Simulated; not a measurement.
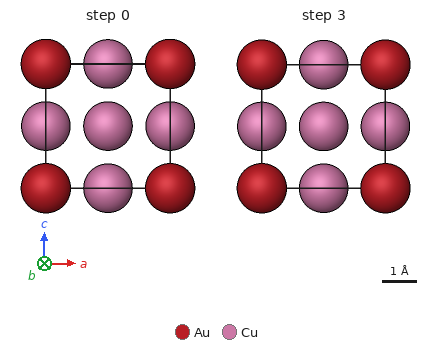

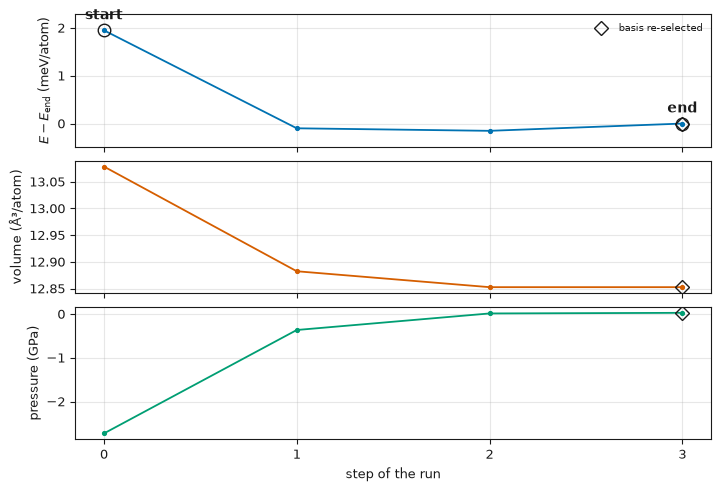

First and last geometry of a relaxation of crystalline Cu3Au (set up in Pm-3m), with the history of the run. Style: spheres-only. Shown: the cell of the calculation, along the b axis.

The run lets cell and atoms move.

These are results of Kohn-Sham DFT of a periodic cell, PBE with D3(BJ), built-in PAW, not measurements.

Input file:
```yaml
crystal:
  lattice:
    - [3.74, 0.0, 0.0]
    - [0.0, 3.74, 0.0]
    - [0.0, 0.0, 3.74]
  atoms:
    - { symbol: Au, position: [0.0, 0.0, 0.0] }
    - { symbol: Cu, position: [0.5, 0.5, 0.0] }
    - { symbol: Cu, position: [0.5, 0.0, 0.5] }
    - { symbol: Cu, position: [0.0, 0.5, 0.5] }
hamiltonian:
  xc: pbe
  pseudopotentials: { kind: paw }
  dispersion: d3bj
kpoints:
  mp_grid: { grid: [7, 7, 7] }
scf:
  occupations: { method: fermi_dirac, width: 0.05 }
output:
  forces: true
  stress: true
relax:
  f_tol: 0.01
  max_steps: 40
  cell: { stress_tol: 0.05 }
```

Run as
```bash
dft run input.yaml --threads 2 --pin off --max-ram 5632MiB --backend cpu --events-out ev --progress --plain --runs-dir out
```

**Read the history and describe the run.**

It converged. No atom moves by more than 0.005 Å relative to the cell. Cell: a = b = c 3.740 → 3.718 Å (−0.6 %). Volume −1.7 %. Some distances before and after: Au–Cu 2.645 → 2.629 Å, Cu–Cu 2.645 → 2.629 Å. The space group stays Pm-3m (No. 221). Over 2 accepted moves (3 points after the start) the energy falls by 1.9 meV per atom. All forces vanish by symmetry, so only the cell relaxes. Pressure: −2.73 GPa at the start and 0.03 GPa at the end. At 1 point the geometry stayed and the basis and grid were re-selected for the new cell (energy shift of 0.2 meV per atom at most each time).

```
step  E − E(0), meV/atom  pressure, GPa  volume, Å³/atom                      note
   0                0.00          -2.73           13.078                          
   1               -2.05          -0.37           12.882                          
   2               -2.10           0.01           12.853                          
   3               -1.95           0.03           12.853  same geometry, new basis
```

The PBE+D3(BJ) cell relaxation behind this (4 atoms in its input) took 5.6 s of wall time on 2 threads of Intel Xeon Platinum 8375C (Ice Lake), with a peak memory of 0.44 GiB. The host was shared with other jobs. The program was a development build.
